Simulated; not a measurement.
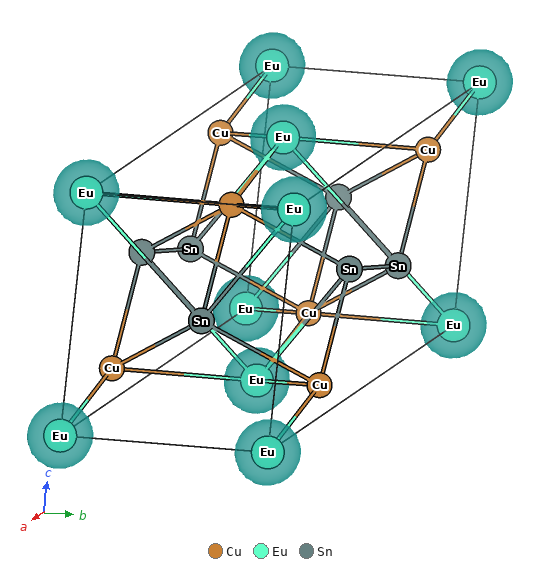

Figure 1: EuCu2Sn2. Isosurface of the magnetisation density (up minus down) at +1.5 e/Å³ (teal), seen slightly off an axis. Sticks mark near contacts.

Space group C2/m; a structure from a database of computed crystals, not necessarily the ambient phase; no Hubbard U on the f states and no spin–orbit coupling; spin-polarised.

Method: DFT PBEsol, scalar-relativistic, plane waves, PAW.

In a PAW calculation such maps are meaningful between the atoms, not at the nuclei.

Question: Where is the spin, and how is it ordered?

Answer: The spin density sits on Eu: +6.7 μB (×2) in one cell of 10 atoms: parallel moments, as they must be, since the calculation's own cell holds one magnetic site. The cell of the calculation (5 atoms) carries 6.8 μB of net spin moment.

Run time: the PBEsol cell relaxation behind this (5 atoms in its input) took 70 s (wall time) on 8 threads of Intel Xeon 6975P-C (Granite Rapids), with a peak memory of 1.6 GiB. The host was shared, and the program was a development build.
